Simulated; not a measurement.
Band-structure calculation, with input and output: Se

System: Se (P3₁21, 3 atoms in the cell).
Method: DFT, r2SCAN, plane waves, PAW, no spin polarisation.

The structure derives from a Materials Project entry. The geometry comes from this level: r2scan-rvv10 (a point of a series of strains). It belongs to a series of runs on one base structure; here: biaxial_xy strain -3.5%.

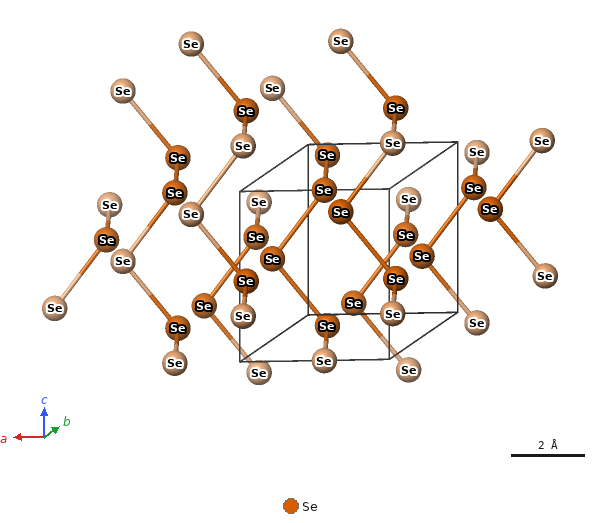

Fig. 1: The input geometry (ball-and-stick view of the cell of the calculation, repeated 2 × 2 × 1, seen at an oblique angle; neighbours outside the cell are drawn fainter). Near neighbours in the crystal (not all of them lie inside the picture): Se has 2 Se at 2.40 Å.

**Results in brief**

| quantity | value |
| --- | --- |
| outcome | converged |
| space group (tolerance 0.01 Å) | P3₁21 (152) |
| electrons treated | 48 |
| free energy | −16434.2980 eV |
| Fermi energy | 7.893 eV |
| gap on the k-point mesh | 0.91 eV |
| pressure | 2.49 GPa |
| largest force (length of the vector) | 0.041 eV/Å |
| hardware | 4 threads of Intel Xeon (Sapphire Rapids), 32 GiB of memory available, shared host |
| wall time | 9.7 s (CPU time 36 s) |
| peak memory | 0.7 GiB |

**The input**
```yaml
crystal:
  lattice:
    - [4.143272888, 0.0, 0.0]
    - [-2.071636444, 3.5881795758, 0.0]
    - [0.0, 0.0, 5.0408504852]
  atoms:
    - { symbol: Se, position: [0.2380677005, 0.0, 0.3333333333] }
    - { symbol: Se, position: [0.0, 0.2380677005, 0.6666666667] }
    - { symbol: Se, position: [0.7619322995, 0.7619322995, 0.0] }
kpoints:
  mp_grid: { grid: [12, 12, 6] }
  band_path:
    path:
      - [0.0, 0.0, 0.0]
      - [0.5, 0.0, 0.0]
      - [0.3333333333, 0.3333333333, 0.0]
      - [0.0, 0.0, 0.5]
      - [0.5, 0.0, 0.5]
      - [0.3333333333, 0.3333333333, 0.5]
      - [0.35, 0.3, 0.5]
      - [0.213542, 0.393229, -0.5]
    npoints: 1
hamiltonian:
  xc: r2scan
scf:
  occupations: { method: fixed }
  n_extra_bands: 4
output:
  forces: true
  stress: true
  eigenvalues: true
  write_density: true
  write_potential: true
  elf: true
  volumetric_format: npy
```

Launched with:
```bash
dft run input.yaml --threads 4 --pin off --max-ram 4608MiB --backend cpu --events-out ev --progress --plain --runs-dir out
```

**What the program printed**
```
scf.n_extra_bands = 4 over 24 filled bands (N_el = 48.0): the run solves 28 bands
Engine: dft, x86_64-unknown-linux-gnu
Pseudopotentials: kind: paw
Pseudopotential: Se, paw, valence charge 16, recommended cutoff 500 eV (meta_gga), Se.paw
Functional definition: r2SCAN
  parameter k0 = 0.174
  parameter k1 = 0.065
  parameter a1 = 4.9479
  exchange = r2scan_x(k0 = k0, k1 = k1, a1 = a1)
  correlation = r2scan_c
Crystal: 3 atoms, lattice volume = 74.941 Å³
Basis set: ecut = 500 eV, 1873 PW (Γ), exchange–correlation on 128×128×160 points (64 copies of the dense FFT grid, shifted against one another)
Bands: 28, of which v1, the nominal top of the filled ones, is band 24 counted from 1 (23 counted from 0)
Symmetry: 6 space group operations
Space group: P3121 (ITA 152), of the structure as read, at distance tolerance 4.2e-5 Å
k-points: 100 of 864 (time reversal used)
Non-local potential: Se, projectors of the file, l = 0: 2, l = 1: 2, l = 2: 3, l = 3: 1
PAW form: soft (Blöchl's): semilocal exchange-correlation on the pseudo side does not see the compensation charge
PAW frozen core: Se, regenerated for the run's functional (the file was generated under x = pbe(κ = 0.804, μ = 0.2195149727645171), c = pbe(β = 0.06672455060314922))
PAW one-centre angular grid: Se, 590 points (default); XC on 160 Gauss nodes
Initial density: superposition of atomic densities (neutral atoms: chi_scale 0, normalization atom), corrected by the library's trained network
Initial wavefunctions: pseudopotential atomic-orbital guess
Functional: x = r2scan, c = r2scan; τ floored in thin density (d = 2e-4 eV/Å³)
SCF iter   1: F=—  HF=-16434.286577 eV  |F-HF|=—  |Δ(HF+E_count)|=         —  Δρ=3.28e-3  dr2=5.40e-3  dr2_τ=8.28e-3  ethr=1.77e-3  ⟨swp⟩=4.7  Hψ=10210  notcnv=0  defer=160
preconditioner: auto → Resta (q_TF=auto, 2.533 Å⁻¹)  ε∞=4.2  [insulator: Δε(μ)=0.900 eV  Ē_g=10.240 eV  n_scr=22 (ndim 8)  ℏωp=18.2 eV  f_vac=0.054  ε∞_Penn≈4.2]
SCF iter   2: F=—  HF=-16434.296996 eV  |F-HF|=—  |Δ(HF+E_count)|=   1.04e-2  Δρ=2.14e-3  dr2=2.11e-3  dr2_τ=4.30e-5  ethr=1.13e-5  ⟨swp⟩=2.0  Hψ=6202  notcnv=0  defer=198
SCF iter   3: F=—  HF=-16434.297727 eV  |F-HF|=—  |Δ(HF+E_count)|=   7.31e-4  Δρ=8.93e-4  dr2=4.12e-4  dr2_τ=7.87e-6  ethr=4.39e-6  ⟨swp⟩=2.5  Hψ=3479  notcnv=0  defer=198
SCF iter   4: F=—  HF=-16434.297941 eV  |F-HF|=—  |Δ(HF+E_count)|=   2.14e-4  Δρ=1.40e-4  dr2=1.59e-5  dr2_τ=4.78e-7  ethr=8.58e-7  ⟨swp⟩=2.0  Hψ=3902  notcnv=0  defer=198
SCF iter   5: F=—  HF=-16434.297950 eV  |F-HF|=—  |Δ(HF+E_count)|=   9.33e-6  Δρ=2.34e-5  dr2=4.37e-7  dr2_τ=1.14e-8  ethr=3.30e-8  ⟨swp⟩=2.0  Hψ=3700  notcnv=0
SCF iter   6: F=-16434.297951 eV  HF=-16434.297951 eV  |F-HF|=1.06e-8  |Δ(HF+E_count)|=   2.62e-7  Δρ=5.14e-6  dr2=1.28e-8  dr2_τ=5.84e-10  ethr=2.08e-10  ⟨swp⟩=9.2  Hψ=19635  notcnv=0
SCF 1 converged in 6 iterations: F = -16434.297951 eV  dr2 = 1.28e-8
  Residual-converged pass: ⟨swp⟩=1.0  Hψ=3200  notcnv=0  max |occ|·‖R‖ = 7.1e-9 eV (tolerance 1.0e-8 eV)  dr2=1.28e-8  dr2_τ=5.84e-10  dr2_onsite=7.00e-10  max |Δocc| = 0.0e0
  greatest PAW one-centre occupation: 1.000 electrons in one spin orbital (limit 2), on the Se atom at site 1 (counted from 0), in its partial waves of l = 2
```

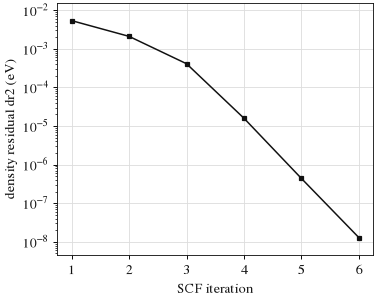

Fig. 2: Convergence of the self-consistent field: density residual dr2 against the SCF iteration. The residual falls at every step.

```
NSCF: frozen V_eff on 8 k-points
SCF converged after 6 iterations
Free energy (F): -16434.297951 eV
Harris-Foulkes:  -16434.297951 eV  (|F-HF|=1.06e-8)
Internal energy: -16434.297951 eV  (E = F + TS)
E sigma→0 (E₀):  -16434.297951 eV
Fermi energy:    7.893156 eV
--- Per-component energies (eV) ---
  E_band       = -1217.055114
  E_kinetic    = 352.650497
  E_local      = -7334.154724  (includes V_loc(G=0)·N_el)
  E_nonlocal   = -1781.657276
  E_hartree    = 3614.914290
  E_xc         = -293.202951
  E_vxc        = -315.462934  (∫ρ·V_xc dr)
  E_paw        = -5777.350923  (= ΣΔE_a)
  E_vpaw       = 615.998077  (= ΣTr[D̂ρ^β])
  E_aug_tail   = -0.000619  (compensation charges beyond the density's cutoff)
  E_vtau       = 15.745462  (kinetic-family band-sum trace: ∫τ·v_τ [+ j·A + Jᵃ·Aᵃ] dr)
  E_ewald      = -5210.201933
  E_core_change = -5.294311  (= ΣΔE_core)
  E_smearing   = -0.000000  (= −TS)
  E_closure    = 0.000000  (closes the sum)
  Σ components = -16434.297951   (vs F -16434.297951, Δ=0.00e0)
--- Forces (eV/Å), atoms counted from 1 ---
  atom   1  Se    -0.04143733     0.00000000     0.00000000
  atom   2  Se     0.02071867    -0.03588578     0.00000000
  atom   3  Se     0.02071867     0.03588578     0.00000000
  max |Σ_I F_I| component: 5.55e-17 eV/Å
--- Stress (GPa, compression-positive) ---
        2.421186       0.000000       0.000000
       -0.000000       2.421186      -0.000000
        0.000000      -0.000000       2.641958
  P = ⅓ Tr σ = 2.4948 GPa (24.948 kbar)
--- Band table (eV; the first three rows and the last of 100) ---
  k-point 0: bands = ["-41.4207", "-41.4207", "-41.3816", "-41.3758", "-41.3758", "-41.3307", "-41.2039", "-41.1984", "-41.1984", "-41.1525", "-41.1525", "-41.1499", "-41.1234", "-41.0998", "-41.0998", "-8.8540", "-4.4513", "-4.4513", "3.9289", "4.0724", "4.0724", "5.7605", "5.7605", "7.3185", "9.7097", "9.7097", "10.1745", "14.7215"]
  k-point 1: bands = ["-41.4304", "-41.4092", "-41.3824", "-41.3796", "-41.3704", "-41.3338", "-41.2037", "-41.2002", "-41.1967", "-41.1534", "-41.1516", "-41.1500", "-41.1220", "-41.1033", "-41.0973", "-8.7170", "-5.6609", "-3.2376", "3.5918", "4.0112", "4.3978", "5.7527", "5.9610", "7.1654", "9.4862", "9.5288", "9.9219", "14.9140"]
  k-point 2: bands = ["-41.4368", "-41.3982", "-41.3850", "-41.3818", "-41.3627", "-41.3419", "-41.2034", "-41.2016", "-41.1954", "-41.1541", "-41.1509", "-41.1501", "-41.1182", "-41.1079", "-41.0959", "-8.3100", "-6.7489", "-2.2336", "3.0631", "4.2243", "4.5400", "5.9326", "6.2507", "6.7659", "9.1838", "9.2141", "9.4707", "14.4664"]
  k-point 99: bands = ["-41.4389", "-41.3894", "-41.3894", "-41.3822", "-41.3528", "-41.3528", "-41.2029", "-41.2029", "-41.1945", "-41.1553", "-41.1499", "-41.1499", "-41.1153", "-41.1153", "-41.0920", "-6.9531", "-6.9531", "-3.5185", "1.6472", "2.3048", "2.3048", "6.6085", "7.7676", "7.7676", "8.8004", "10.5826", "10.5826", "15.2860"]
```

**File bands.tsv**
```
# k_distance	band_0	band_1	band_2	band_3	band_4	band_5	band_6	band_7	band_8	band_9	band_10	band_11	band_12	band_13	band_14	band_15	band_16	band_17	band_18	band_19	band_20	band_21	band_22	band_23	band_24	band_25	band_26	band_27
# fermi_ev = 7.893156
# lock_threshold_ev = 1e-6
# [0, 0, 0] at k_distance = 0.000000
# [0.5, 0, 0] at k_distance = 0.875539
# [0.3333333333, 0.3333333333, 0] at k_distance = 1.381032
# [0, 0, 0.5] at k_distance = 2.568679
# [0.5, 0, 0.5] at k_distance = 3.444218
# [0.3333333333, 0.3333333333, 0.5] at k_distance = 3.949711
# [0.35, 0.3, 0.5] at k_distance = 4.000260
# [0.213542, 0.393229, -0.5] at k_distance = 5.264533
# levels_relative_to = fermi_ev
# free_energy_ev = -16434.297951
# largest_residual_norms_ev = 2.710e-4 2.847e-4 2.601e-4 2.978e-4 2.359e-4 2.487e-4 2.952e-4 2.946e-4 3.082e-4 2.524e-4 3.412e-4 3.423e-4 2.488e-4 2.770e-4 2.546e-4 1.274e-4 1.373e-4 1.370e-4 5.437e-4 3.441e-4 4.667e-4 5.895e-4 6.636e-4 7.120e-4 1.405e-3 9.401e-4 1.293e-3 1.461e-3
0.000000	-49.313849	-49.313849	-49.274792	-49.268973	-49.268973	-49.223892	-49.097009	-49.091546	-49.091546	-49.045686	-49.045686	-49.043062	-49.016563	-48.992909	-48.992909	-16.747185	-12.344434	-12.344434	-3.964304	-3.820728	-3.820728	-2.132621	-2.132621	-0.574659	1.816574	1.816574	2.281393	6.828368
0.875539	-49.313475	-49.313050	-49.274692	-49.269088	-49.268855	-49.224075	-49.097561	-49.091336	-49.091136	-49.046400	-49.045877	-49.042092	-49.019662	-48.992669	-48.990746	-15.965219	-13.014075	-12.200962	-5.727766	-5.166643	-3.898288	-3.470989	-1.767472	-1.138814	1.878411	2.212856	4.566364	5.108088
1.381032	-49.313191	-49.313191	-49.274677	-49.268974	-49.268974	-49.224089	-49.097630	-49.091197	-49.091197	-49.046193	-49.046193	-49.041973	-49.020041	-48.991562	-48.991562	-15.848815	-12.681769	-12.681769	-5.472411	-5.472411	-3.247230	-3.247230	-3.026145	-2.279852	3.432886	3.432886	4.037387	6.357476
2.568679	-49.332199	-49.283103	-49.283103	-49.275721	-49.245787	-49.245787	-49.095863	-49.095863	-49.088052	-49.047542	-49.043561	-49.043561	-49.006234	-49.006234	-48.988625	-15.538952	-15.538952	-9.703167	-5.091169	-3.436620	-3.436620	-1.599430	-1.599430	-1.496269	1.171051	1.284849	1.284849	6.328717
3.444218	-49.332038	-49.282725	-49.282517	-49.275400	-49.245902	-49.245894	-49.096194	-49.095911	-49.087689	-49.048399	-49.043284	-49.042878	-49.008683	-49.007692	-48.985496	-15.052999	-14.804667	-11.311020	-6.554900	-4.715767	-4.495422	-2.362133	-1.870443	-0.048635	1.645589	2.902208	3.100758	6.532628
3.949711	-49.332011	-49.282562	-49.282562	-49.275367	-49.245911	-49.245911	-49.096075	-49.096075	-49.087644	-49.048499	-49.043025	-49.043025	-49.008422	-49.008422	-48.985125	-14.846305	-14.846305	-11.411678	-6.246000	-5.588345	-5.588345	-1.284703	-0.125525	-0.125525	0.907226	2.689473	2.689473	7.392868
4.000260	-49.332011	-49.282578	-49.282548	-49.275368	-49.245912	-49.245910	-49.096094	-49.096055	-49.087645	-49.048496	-49.043055	-49.042998	-49.008485	-49.008345	-48.985136	-14.867187	-14.830924	-11.407436	-6.255411	-5.584788	-5.551882	-1.294388	-0.258618	-0.062329	0.951518	2.696500	2.696608	7.347656
5.264533	-49.332019	-49.282634	-49.282527	-49.275378	-49.245910	-49.245904	-49.096139	-49.095997	-49.087658	-49.048467	-49.043146	-49.042940	-49.008598	-49.008098	-48.985242	-14.939051	-14.809017	-11.372874	-6.358072	-5.370351	-5.317949	-1.413261	-0.927006	0.005567	1.255238	2.739313	2.812646	6.977798
```

**File rho_z.tsv**
```
# z_ang	rho[e/angstrom^3]
# format = dft-planar-average/11
# lattice	4.143272888	0.000000000	0.000000000
# lattice	-2.071636444	3.588179576	0.000000000
# lattice	0.000000000	0.000000000	5.040850485
# sites	3
# site	34	0.986379449	0.000000000	1.680283495
# site	34	-0.493189724	0.854229661	3.360566990
# site	34	1.578446720	2.733949915	0.000000000
0.000000	1.330556e0
0.126021	1.190590e0
0.252043	8.764390e-1
0.378064	5.763117e-1
0.504085	3.833622e-1
0.630106	2.872520e-1
0.756128	2.501776e-1
0.882149	2.458413e-1
1.008170	2.699900e-1
1.134191	3.424816e-1
1.260213	4.992064e-1
1.386234	7.674359e-1
1.512255	1.095382e0
1.638276	1.313935e0
1.764298	1.265727e0
1.890319	9.880401e-1
2.016340	6.662655e-1
2.142361	4.351534e-1
2.268383	3.109545e-1
2.394404	2.579670e-1
2.520425	2.444543e-1
2.646447	2.579670e-1
2.772468	3.109545e-1
2.898489	4.351534e-1
3.024510	6.662655e-1
3.150532	9.880401e-1
3.276553	1.265727e0
3.402574	1.313935e0
3.528595	1.095382e0
3.654617	7.674359e-1
3.780638	4.992064e-1
3.906659	3.424816e-1
4.032680	2.699900e-1
4.158702	2.458413e-1
4.284723	2.501776e-1
4.410744	2.872520e-1
4.536765	3.833622e-1
4.662787	5.763117e-1
4.788808	8.764390e-1
4.914829	1.190590e0
```

**File v_z.tsv**
```
# z_ang	v_es[eV]	v_tot[eV]
# format = dft-planar-average/11
# xc	r2scan
# density_cutoff_ev	2000
# datasets	Se=:simpson_from_first_knot:soft:shift=0
# lattice	4.143272888	0.000000000	0.000000000
# lattice	-2.071636444	3.588179576	0.000000000
# lattice	0.000000000	0.000000000	5.040850485
# sites	3
# site	34	0.986379449	0.000000000	1.680283495
# site	34	-0.493189724	0.854229661	3.360566990
# site	34	1.578446720	2.733949915	0.000000000
0.000000	6.457564e0	-3.751801e0
0.126021	6.458883e0	-3.696026e0
0.252043	6.464673e0	-3.574839e0
0.378064	6.487451e0	-3.415662e0
0.504085	6.557326e0	-3.279687e0
0.630106	6.720848e0	-3.075766e0
0.756128	6.890201e0	-2.860788e0
0.882149	6.919578e0	-2.825748e0
1.008170	6.785384e0	-2.992679e0
1.134191	6.601781e0	-3.224863e0
1.260213	6.502532e0	-3.368208e0
1.386234	6.469681e0	-3.523034e0
1.512255	6.459849e0	-3.661103e0
1.638276	6.457749e0	-3.744675e0
1.764298	6.458224e0	-3.724889e0
1.890319	6.461572e0	-3.620934e0
2.016340	6.477029e0	-3.468399e0
2.142361	6.524855e0	-3.324899e0
2.268383	6.657551e0	-3.156078e0
2.394404	6.843964e0	-2.917997e0
2.520425	6.929623e0	-2.814066e0
2.646447	6.843964e0	-2.917997e0
2.772468	6.657551e0	-3.156078e0
2.898489	6.524855e0	-3.324899e0
3.024510	6.477029e0	-3.468399e0
3.150532	6.461572e0	-3.620934e0
3.276553	6.458224e0	-3.724889e0
3.402574	6.457749e0	-3.744675e0
3.528595	6.459849e0	-3.661103e0
3.654617	6.469681e0	-3.523034e0
3.780638	6.502532e0	-3.368208e0
3.906659	6.601781e0	-3.224863e0
4.032680	6.785384e0	-2.992679e0
4.158702	6.919578e0	-2.825748e0
4.284723	6.890201e0	-2.860788e0
4.410744	6.720848e0	-3.075766e0
4.536765	6.557326e0	-3.279687e0
4.662787	6.487451e0	-3.415662e0
4.788808	6.464673e0	-3.574839e0
4.914829	6.458883e0	-3.696026e0
```

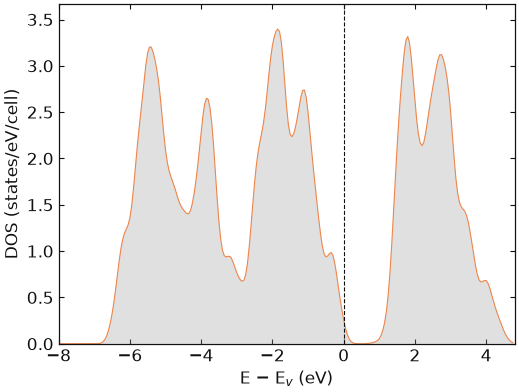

Fig. 3: Density of states (the curve is built from the levels of the k mesh with Gaussians 0.3 eV wide, which also blur the band edges), with energies from the valence-band top. There is a gap of 0.91 eV on the k-point mesh. Small ripples come from the finite k-point mesh.

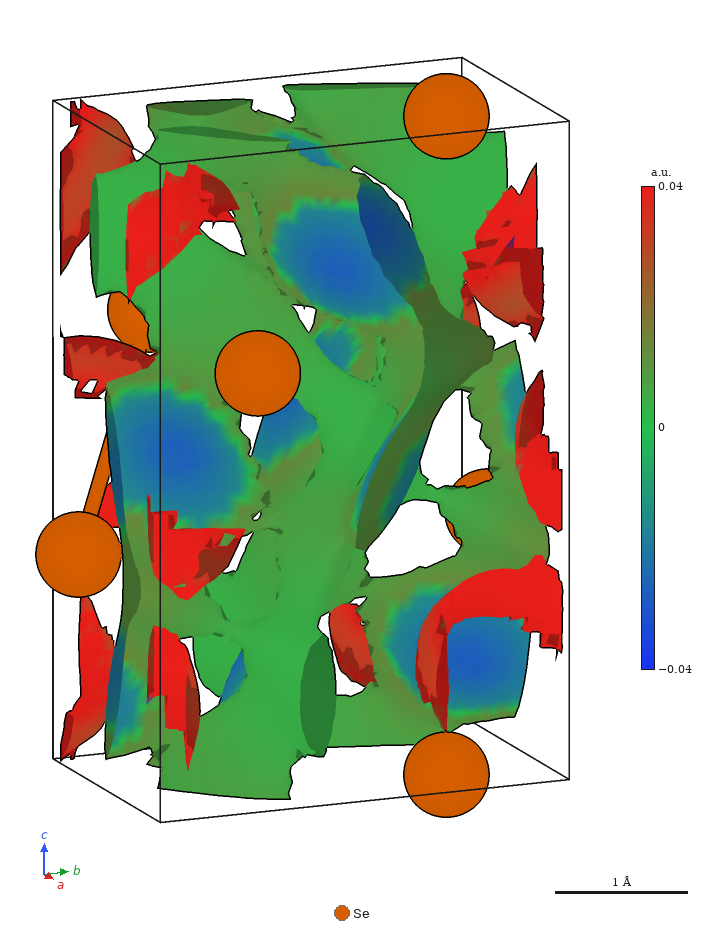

Fig. 4: Non-covalent interaction (NCI) plot: the surface where the reduced density gradient is 0.6, for densities under 0.05 a.u., coloured by sign(λ₂)ρ; seen slightly off an axis. The outline is the cell set on symmetry axes. Extended surface: van der Waals contact with attractive (blue) spots Between Se on one side and Se on the other: a weak, van der Waals-like contact (green) (×2) In a PAW calculation such maps are meaningful between the atoms, not at the nuclei.

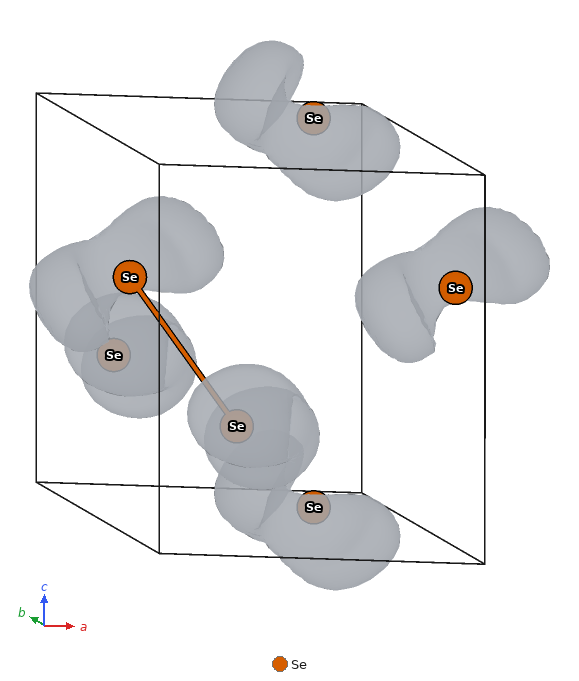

Fig. 5: Isosurface of the electron localisation function at 0.8 (grey), seen slightly off an axis. Only the valence region is drawn (cores and ρ < 0.01 e/Å³ removed). Sticks mark near contacts. The outline is the cell set on symmetry axes. Values along some short contacts: Se–Se (2.40 Å): the ELF peaks at about 0.70 between the atoms.

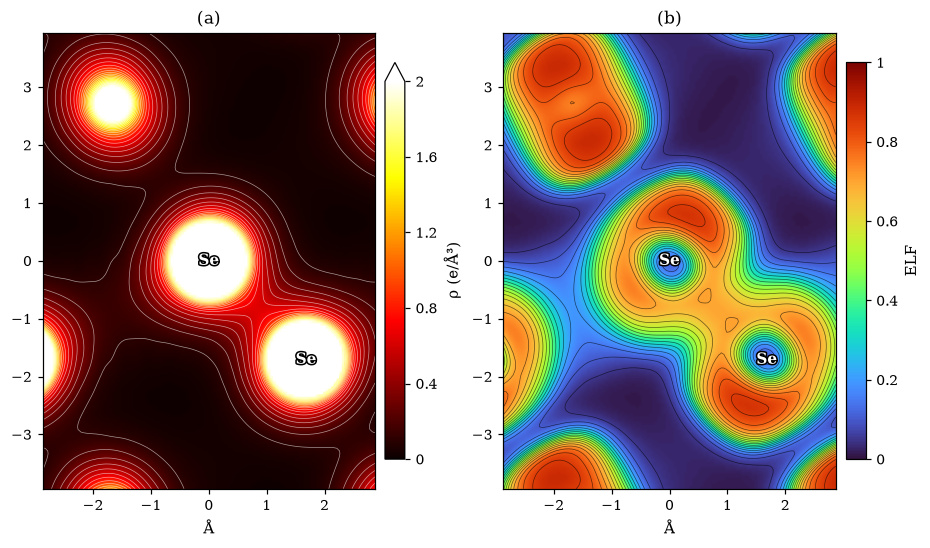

Fig. 6: (a) valence charge density (pseudo); (b) electron localisation function on the (110) plane of the conventional cell. The section cuts through Se sites. Se–Se (2.40 Å): ρ is about 0.64 e/Å³ halfway; the ELF peaks at about 0.70 between the atoms. Away from the nuclei the density in this plane falls to 0.02 e/Å³ at its lowest.
